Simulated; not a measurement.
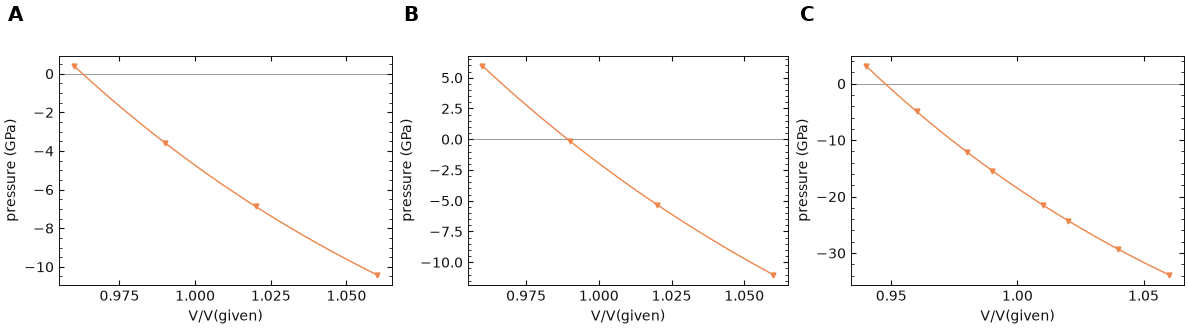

Each panel shows the pressure against V/V(given) for one of these solids: Re, Fm-3m (No. 225), 15.4 Å³/atom; SrTiO₃, Pm-3m (No. 221), 11.9 Å³/atom; ZnCu, Pm-3m (No. 221), 12.8 Å³/atom.

Computed with an electronic-structure code: periodic Kohn-Sham DFT of a crystal at fixed atoms, scaled to the stated factor times the given cell; pressure positive in compression, energy less spherical unpolarised free atoms. Level: PBEsol.

**Which panel belongs to which solid?**

A is ZnCu (pressure from −10.4 GPa to 0.4 GPa); B is SrTiO₃ (pressure from −11.0 GPa to 6.0 GPa); C is Re (pressure from −33.8 GPa to 3.1 GPa).

For Re, limits of the calculation: PAW files made with PBE; cell far from its zero-pressure volume; no spin-orbit coupling on heavy atoms.

For ZnCu, limits of the calculation: PAW files made with PBE.

Run times: 16 timed runs behind this took 2.1 to 11 s of wall time each (median 3.9 s), on 1 to 2 threads of Arm Neoverse V1 or Arm Neoverse V2. The hosts were shared, and the program was a development build.
